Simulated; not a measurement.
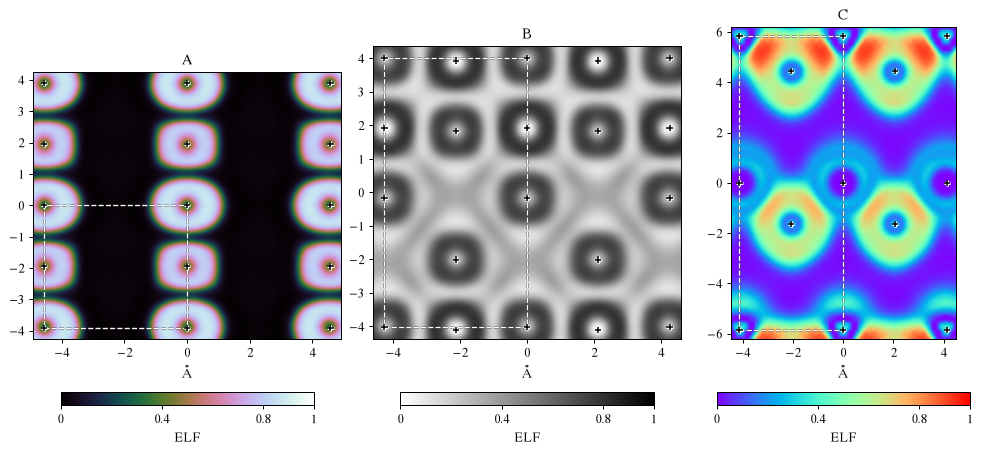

The electron localisation function of 3 systems, each on a plane through atoms (crosses mark nuclei in the plane).

Computed with DFT PBE, scalar-relativistic, plane waves, PAW.

System 1: Al3InAs4, the (010) plane of the conventional cell. Space group P-4m2; a structure taken from a database or generated by program, which may or may not match a known phase.

```yaml
crystal:
  lattice:
    - [4.12522, 0.00000, 0.00000]
    - [0.00000, 4.12522, 0.00000]
    - [0.00000, 0.00000, 11.69310]
  atoms:
    - { symbol: Al, position: [0.00000, 0.00000, 0.74083] }
    - { symbol: Al, position: [0.50000, 0.50000, 0.50000] }
    - { symbol: Al, position: [0.00000, 0.00000, 0.25917] }
    - { symbol: In, position: [0.50000, 0.50000, 0.00000] }
    - { symbol: As, position: [0.50000, 0.00000, 0.62038] }
    - { symbol: As, position: [0.00000, 0.50000, 0.37962] }
    - { symbol: As, position: [0.50000, 0.00000, 0.14072] }
    - { symbol: As, position: [0.00000, 0.50000, 0.85928] }
```

System 2: Mo2N, the (100) plane of the conventional cell. Space group I4₁/amd; a structure taken from a database or generated by program, which may or may not match a known phase; computed without spin polarisation.

```xyz
12
Lattice="4.2534 0.0000 0.0000 0.0000 4.2534 0.0000 0.0000 0.0000 8.0295" Properties=species:S:1:pos:R:3 pbc="T T T"
Mo    0.0000    0.0000    2.0931
Mo    2.1267    2.1267    6.1079
Mo    2.1267    0.0000    0.0858
Mo    0.0000    2.1267    4.1005
Mo    2.1267    0.0000    3.9290
Mo    0.0000    2.1267    7.9437
Mo    0.0000    0.0000    5.9364
Mo    2.1267    2.1267    1.9216
N     0.0000    0.0000    0.0000
N     2.1267    2.1267    4.0147
N     0.0000    2.1267    2.0074
N     2.1267    0.0000    6.0221
```

System 3: YF3, the (100) plane of the conventional cell. Space group P6/mmm; a structure taken from a database or generated by program, which may or may not match a known phase.

```
Y F
1.0
     4.57264    0.00000    0.00000
    -2.28632    3.96002    0.00000
     0.00000    0.00000    3.90562
Y F
1 3
Direct
  0.00000 0.00000 0.00000
  0.33333 0.66667 0.50000
  0.66667 0.33333 0.50000
  0.00000 0.00000 0.50000
```

**Which map belongs to which system?**

Panel A is system 3, YF3: the plane holds Y and F. Y–F (1.95 Å): the ELF peaks at about 0.80 in the valence shell of F, 0.5 Å from its nucleus, and drops to about 0.20 between the two atoms: a closed-shell, largely ionic contact. Panel B is system 2, Mo2N: the plane holds Mo and N. Mo–N (2.09 Å): the ELF peaks at about 0.80 in the valence shell of N, 0.6 Å from its nucleus, and drops to about 0.20 between the two atoms. Panel C is system 1, Al3InAs4: the plane holds Al, In and As. Al–As (2.50 Å): the ELF peaks at about 0.95 between the atoms; localised, covalent bonding.

Time and hardware: 3 timed runs behind this (PBE cell relaxation; inputs of 4 to 8 atoms) took 16 s to 3.2 min of wall time each, on one thread of Intel Xeon Platinum 8259CL (Skylake/Cascade Lake) or Intel Xeon Platinum 8488C (Sapphire Rapids). Launch command: `dft run input.yaml --threads 1 --pin off --max-ram 2560MiB --backend cpu --events-out ev --progress --plain --runs-dir out`. The hosts were shared, so the times are rough. The program was a development build.
